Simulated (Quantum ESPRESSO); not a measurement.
## Run report: SiO2, band-structure run (part 1 of 2)

SiO2 (P3₁21, 9 atoms in the cell), computed with Kohn-Sham DFT of a periodic cell, PBE with D3, JTH 2.0 PBE, no spin polarisation (Quantum ESPRESSO 7.5).

The structure derives from a Materials Project entry.

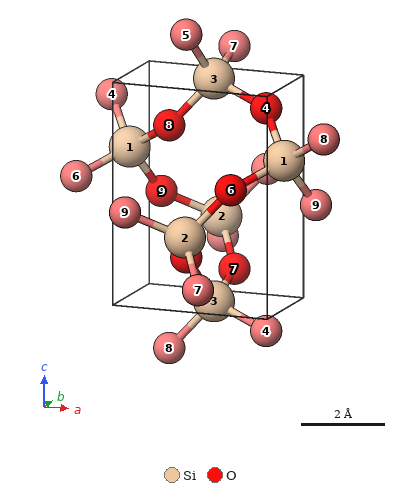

Fig. 1: The input geometry (ball-and-stick view of the cell of the calculation, seen slightly off an axis; neighbours outside the cell are drawn fainter; atoms are numbered from 1 in the order of the input).

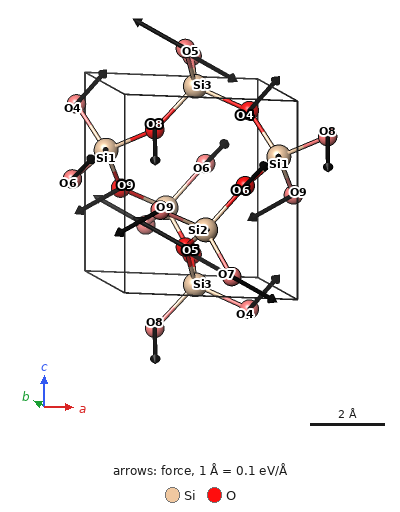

Fig. 2: Forces on the atoms as black arrows (ball-and-stick view of the cell of the calculation, seen slightly off an axis; neighbours outside the cell are drawn fainter; atoms are numbered from 1 in the order of the input). The largest act on all 6 O atoms (0.16 eV/Å). The geometry is not a stationary point of this energy.

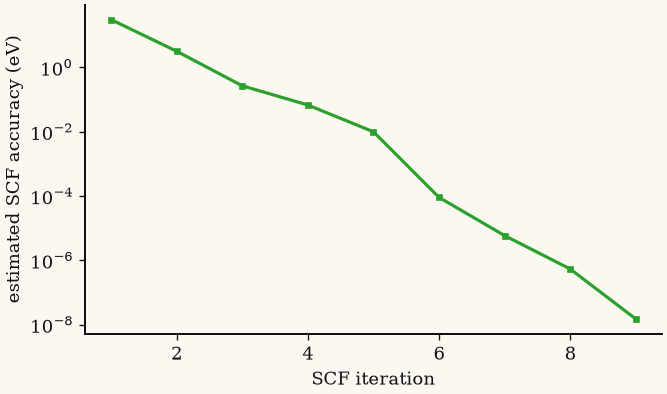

Fig. 3: Convergence of the self-consistent field: estimated SCF accuracy against the iteration. The field takes 9 iterations in all.

The input that produced these results follows, with the program's output.

## Input file
```
&CONTROL
  calculation = 'scf'
  prefix = 'pwscf'
  outdir = './tmp'
  pseudo_dir = './pseudo'
  tprnfor = .true.
  tstress = .true.
  disk_io = 'low'
/
&SYSTEM
  space_group = 152
  A = 4.91496618
  C = 5.43130114
  nat = 2
  ntyp = 2
  ecutwfc = 36
  ecutrho = 216
  nbnd = 33
  occupations = 'smearing'
  smearing = 'fd'
  degauss = 0.00183747
  vdw_corr = 'grimme-d3'
  dftd3_version = 3
/
&ELECTRONS
  conv_thr = 1.8d-09
  electron_maxstep = 120
  mixing_beta = 0.5
/
ATOMIC_SPECIES
Si    28.0850 Si.GGA_PBE-JTH.UPF
O     15.9990 O.GGA_PBE-JTH.UPF
ATOMIC_POSITIONS crystal_sg
Si     0.4689114100    0.0000000000    0.3333333333
O      0.8558288200    0.5866057100    0.8817756867
K_POINTS automatic
6 6 5 0 0 0
```

## File bands.in
```
&CONTROL
  calculation = 'bands'
  prefix = 'pwscf'
  outdir = './tmp'
  pseudo_dir = './pseudo'
  disk_io = 'low'
  verbosity = 'high'
/
&SYSTEM
  space_group = 152
  A = 4.91496618
  C = 5.43130114
  nat = 2
  ntyp = 2
  ecutwfc = 36
  ecutrho = 216
  nbnd = 33
  occupations = 'smearing'
  smearing = 'fd'
  degauss = 0.00183747
  vdw_corr = 'grimme-d3'
  dftd3_version = 3
/
&ELECTRONS
  conv_thr = 1d-08
  electron_maxstep = 120
  mixing_beta = 0.5
  diago_full_acc = .true.
/
ATOMIC_SPECIES
Si    28.0850 Si.GGA_PBE-JTH.UPF
O     15.9990 O.GGA_PBE-JTH.UPF
ATOMIC_POSITIONS crystal_sg
Si     0.4689114100    0.0000000000    0.3333333333
O      0.8558288200    0.5866057100    0.8817756867
K_POINTS crystal
60
 0.0000000000  0.0000000000  0.0000000000 1
 0.0714285714  0.0000000000  0.0000000000 1
 0.1428571429  0.0000000000  0.0000000000 1
 0.2142857143  0.0000000000  0.0000000000 1
 0.2857142857  0.0000000000  0.0000000000 1
 0.3571428571  0.0000000000  0.0000000000 1
 0.4285714286  0.0000000000  0.0000000000 1
 0.5000000000  0.0000000000  0.0000000000 1
 0.4444444444  0.1111111111  0.0000000000 1
 0.3888888889  0.2222222222  0.0000000000 1
 0.3333333333  0.3333333333  0.0000000000 1
 0.2916666667  0.2916666667  0.0000000000 1
 0.2500000000  0.2500000000  0.0000000000 1
 0.2083333333  0.2083333333  0.0000000000 1
 0.1666666667  0.1666666667  0.0000000000 1
 0.1250000000  0.1250000000  0.0000000000 1
 0.0833333333  0.0833333333  0.0000000000 1
 0.0416666667  0.0416666667  0.0000000000 1
 0.0000000000  0.0000000000  0.0000000000 1
 0.0000000000  0.0000000000  0.1000000000 1
 0.0000000000  0.0000000000  0.2000000000 1
 0.0000000000  0.0000000000  0.3000000000 1
 0.0000000000  0.0000000000  0.4000000000 1
 0.0000000000  0.0000000000  0.5000000000 1
 0.0625000000  0.0000000000  0.5000000000 1
 0.1250000000  0.0000000000  0.5000000000 1
 0.1875000000  0.0000000000  0.5000000000 1
 0.2500000000  0.0000000000  0.5000000000 1
 0.3125000000  0.0000000000  0.5000000000 1
 0.3750000000  0.0000000000  0.5000000000 1
 0.4375000000  0.0000000000  0.5000000000 1
 0.5000000000  0.0000000000  0.5000000000 1
 0.4583333333  0.0833333333  0.5000000000 1
 0.4166666667  0.1666666667  0.5000000000 1
 0.3750000000  0.2500000000  0.5000000000 1
 0.3333333333  0.3333333333  0.5000000000 1
 0.3000000000  0.3000000000  0.5000000000 1
 0.2666666667  0.2666666667  0.5000000000 1
 0.2333333333  0.2333333333  0.5000000000 1
 0.2000000000  0.2000000000  0.5000000000 1
 0.1666666667  0.1666666667  0.5000000000 1
 0.1333333333  0.1333333333  0.5000000000 1
 0.1000000000  0.1000000000  0.5000000000 1
 0.0666666667  0.0666666667  0.5000000000 1
 0.0333333333  0.0333333333  0.5000000000 1
 0.0000000000  0.0000000000  0.5000000000 1
 0.5000000000  0.0000000000  0.5000000000 1
 0.5000000000  0.0000000000  0.4166666667 1
 0.5000000000  0.0000000000  0.3333333333 1
 0.5000000000  0.0000000000  0.2500000000 1
 0.5000000000  0.0000000000  0.1666666667 1
 0.5000000000  0.0000000000  0.0833333333 1
 0.5000000000  0.0000000000  0.0000000000 1
 0.3333333333  0.3333333333  0.0000000000 1
 0.3333333333  0.3333333333  0.0833333333 1
 0.3333333333  0.3333333333  0.1666666667 1
 0.3333333333  0.3333333333  0.2500000000 1
 0.3333333333  0.3333333333  0.3333333333 1
 0.3333333333  0.3333333333  0.4166666667 1
 0.3333333333  0.3333333333  0.5000000000 1
```

Launched with:
```bash
OMP_NUM_THREADS=1 pw.x -in pw.in > pw.out
OMP_NUM_THREADS=1 pw.x -in bands.in > bands.out
```

## Log
```
This program is part of the open-source Quantum ESPRESSO suite
     for quantum simulation of materials; please cite
         "P. Giannozzi et al., J. Phys.:Condens. Matter 21 395502 (2009);
         "P. Giannozzi et al., J. Phys.:Condens. Matter 29 465901 (2017);
         "P. Giannozzi et al., J. Chem. Phys. 152 154105 (2020);
          URL
     in publications or presentations arising from this work. More details at

     file Si.GGA_PBE-JTH.UPF: wavefunction(s)  0S 0P renormalized
     file O.GGA_PBE-JTH.UPF: wavefunction(s)  0S 2P 0P renormalized

     G-vector sticks info
     --------------------
     sticks:   dense  smooth     PW     G-vecs:    dense   smooth      PW
     Sum        1285     847    253                41137    22401    3609

     Using Slab Decomposition

     bravais-lattice index     =            4
     lattice parameter (alat)  =       9.2879  a.u.
     unit-cell volume          =     766.7825 (a.u.)^3
     number of atoms/cell      =            9
     number of atomic types    =            2
     number of electrons       =        48.00
     number of Kohn-Sham states=           33
     kinetic-energy cutoff     =      36.0000  Ry
     charge density cutoff     =     216.0000  Ry
     scf convergence threshold =      1.8E-09
     mixing beta               =       0.5000
     number of iterations used =            8  plain     mixing
     Exchange-correlation= SLA PW PBX PBC
                           (   1   4   3   4   0   0   0)

     celldm(1)=   9.287940  celldm(2)=   0.000000  celldm(3)=   1.105054
     celldm(4)=   0.000000  celldm(5)=   0.000000  celldm(6)=   0.000000

     crystal axes: (cart. coord. in units of alat)
               a(1) = (   1.000000   0.000000   0.000000 )
               a(2) = (  -0.500000   0.866025   0.000000 )
               a(3) = (   0.000000   0.000000   1.105054 )

     reciprocal axes: (cart. coord. in units 2 pi/alat)
               b(1) = (  1.000000  0.577350 -0.000000 )
               b(2) = (  0.000000  1.154701  0.000000 )
               b(3) = (  0.000000 -0.000000  0.904933 )

     PseudoPot. # 1 for Si read from file:
     Si.GGA_PBE-JTH.UPF
     Pseudo is Projector augmented-wave + core cor, Zval =  4.0
     Generated using ATOMPAW code
     Shape of augmentation charge: BESSEL
     Using radial grid of  988 points,  4 beta functions with:
                l(1) =   0
                l(2) =   0
                l(3) =   1
                l(4) =   1
     Q(r) pseudized with 0 coefficients

     PseudoPot. # 2 for O  read from file:
     O.GGA_PBE-JTH.UPF
     Pseudo is Projector augmented-wave + core cor, Zval =  6.0
     Generated using ATOMPAW code
     Shape of augmentation charge: SINC**2
     Using radial grid of  943 points,  4 beta functions with:
                l(1) =   0
                l(2) =   0
                l(3) =   1
                l(4) =   1
     Q(r) pseudized with 0 coefficients

     atomic species   valence    mass     pseudopotential
     Si                4.00    28.08500     Si( 1.00)
     O                 6.00    15.99900     O ( 1.00)

      6 Sym. Ops. (no inversion) found ( 4 have fractional translation)

   Cartesian axes

     site n.     atom                  positions (alat units)
         1        Si     tau(   1) = (  -0.2344557   0.4060892   0.7367024  )
         2        Si     tau(   2) = (   0.4689114   0.0000000   0.3683512  )
         3        Si     tau(   3) = (   0.2655443   0.4599362   0.0000000  )
         4        O      tau(   4) = (   0.5625260   0.5080154   0.9744094  )
         5        O      tau(   5) = (   0.2787827   0.2331541   0.2377070  )
         6        O      tau(   6) = (   0.6586913   0.1248559   0.6060582  )
         7        O      tau(   7) = (   0.1586913   0.7411695   0.1306442  )
         8        O      tau(   8) = (   0.0625260   0.3580100   0.8673466  )
         9        O      tau(   9) = (  -0.2212173   0.6328714   0.4989954  )

     --------------------------------------------
     DFT-D3 Dispersion Correction (3-body terms):
     --------------------------------------------
       Reference C6 values for interpolation:

         atom   Coordination number   C6
         O          0.000            31.01
         O          0.993            25.63
         O          1.989            20.74
         Si         0.000           635.71
         Si         0.951           540.53
         Si         1.944           466.25
         Si         2.941           443.01
         Si         3.868           299.55

       Values used:

         atom   Coordination number  R0_AB[au]  C6      C8
         Si         4.772            3.583    299.55  21425.93
         Si         4.772            3.583    299.55  21425.93
         Si         4.772            3.583    299.55  21425.93
         O          2.033            2.345     20.80    419.77
         O          2.033            2.345     20.80    419.77
         O          2.033            2.345     20.80    419.77
         O          2.033            2.345     20.80    419.77
         O          2.033            2.345     20.80    419.77
         O          2.033            2.345     20.80    419.77

         Molecular C6 ( Ry / a.u.^6 ) =      6028.74

     number of k points=    27  Fermi-Dirac smearing, width (Ry)=  0.0018
                       cart. coord. in units 2pi/alat
        k(    1) = (   0.0000000   0.0000000   0.0000000), wk =   0.0111111
        k(    2) = (   0.0000000   0.0000000   0.1809867), wk =   0.0222222
        k(    3) = (   0.0000000   0.0000000   0.3619734), wk =   0.0222222
        k(    4) = (   0.0000000   0.1924501   0.0000000), wk =   0.0666667
        k(    5) = (   0.0000000   0.1924501   0.1809867), wk =   0.0666667
        k(    6) = (   0.0000000   0.1924501   0.3619734), wk =   0.0666667
        k(    7) = (   0.0000000   0.3849002   0.0000000), wk =   0.0666667
        k(    8) = (   0.0000000   0.3849002   0.1809867), wk =   0.0666667
        k(    9) = (   0.0000000   0.3849002   0.3619734), wk =   0.0666667
        k(   10) = (   0.0000000  -0.5773503   0.0000000), wk =   0.0333333
        k(   11) = (   0.0000000  -0.5773503   0.1809867), wk =   0.0666667
        k(   12) = (   0.0000000  -0.5773503   0.3619734), wk =   0.0666667
        k(   13) = (   0.1666667   0.2886751   0.0000000), wk =   0.0666667
        k(   14) = (   0.1666667   0.2886751   0.1809867), wk =   0.1333333
        k(   15) = (   0.1666667   0.2886751   0.3619734), wk =   0.1333333
        k(   16) = (   0.1666667   0.4811252   0.0000000), wk =   0.1333333
        k(   17) = (   0.1666667   0.4811252   0.1809867), wk =   0.1333333
        k(   18) = (   0.1666667   0.4811252   0.3619734), wk =   0.1333333
        k(   19) = (   0.3333333   0.5773503   0.0000000), wk =   0.0222222
        k(   20) = (   0.3333333   0.5773503   0.1809867), wk =   0.0444444
        k(   21) = (   0.3333333   0.5773503   0.3619734), wk =   0.0444444
        k(   22) = (   0.0000000   0.1924501  -0.1809867), wk =   0.0666667
        k(   23) = (   0.0000000   0.1924501  -0.3619734), wk =   0.0666667
        k(   24) = (   0.0000000   0.3849002  -0.1809867), wk =   0.0666667
        k(   25) = (   0.0000000   0.3849002  -0.3619734), wk =   0.0666667
        k(   26) = (  -0.1666667   0.4811252  -0.1809867), wk =   0.1333333
        k(   27) = (  -0.1666667   0.4811252  -0.3619734), wk =   0.1333333

     Dense  grid:    41137 G-vectors     FFT dimensions: (  45,  45,  54)

     Smooth grid:    22401 G-vectors     FFT dimensions: (  36,  36,  45)

     Check: negative core charge=   -0.000009

     Initial potential from superposition of free atoms

     starting charge      47.9983, renormalised to      48.0000

     negative rho (up, down):  1.261E-02 0.000E+00
     Starting wfcs are   72 randomized atomic wfcs

     Self-consistent Calculation

     iteration #  1     ecut=    36.00 Ry     beta= 0.50
     Davidson diagonalization with overlap
     ethr =  1.00E-02,  avg # of iterations =  3.4

     negative rho (up, down):  9.995E-03 0.000E+00

     total energy              =    -390.53942783 Ry
     estimated scf accuracy    <       2.28120666 Ry

     iteration #  2     ecut=    36.00 Ry     beta= 0.50
     Davidson diagonalization with overlap
     ethr =  4.75E-03,  avg # of iterations =  2.0

     negative rho (up, down):  1.075E-02 0.000E+00

     total energy              =    -391.19216236 Ry
     estimated scf accuracy    <       0.23640455 Ry

     iteration #  3     ecut=    36.00 Ry     beta= 0.50
     Davidson diagonalization with overlap
     ethr =  4.93E-04,  avg # of iterations =  5.7

     negative rho (up, down):  1.130E-02 0.000E+00

     total energy              =    -391.22134751 Ry
     estimated scf accuracy    <       0.01988217 Ry

     iteration #  4     ecut=    36.00 Ry     beta= 0.50
     Davidson diagonalization with overlap
     ethr =  4.14E-05,  avg # of iterations =  5.9

     negative rho (up, down):  1.119E-02 0.000E+00

     total energy              =    -391.22344515 Ry
     estimated scf accuracy    <       0.00499296 Ry

     iteration #  5     ecut=    36.00 Ry     beta= 0.50
     Davidson diagonalization with overlap
     ethr =  1.04E-05,  avg # of iterations =  4.1

     negative rho (up, down):  1.114E-02 0.000E+00

     total energy              =    -391.22344803 Ry
     estimated scf accuracy    <       0.00073559 Ry

     iteration #  6     ecut=    36.00 Ry     beta= 0.50
     Davidson diagonalization with overlap
     c_bands:  1 eigenvalues not converged
     ethr =  1.53E-06,  avg # of iterations =  5.8

     negative rho (up, down):  1.115E-02 0.000E+00

     total energy              =    -391.22361627 Ry
     estimated scf accuracy    <       0.00000671 Ry
```

The PBE+D3 band structure behind this (9 atoms in its input) took 6.7 min (wall time) on one thread of Arm Neoverse V1. The host was shared with other jobs.
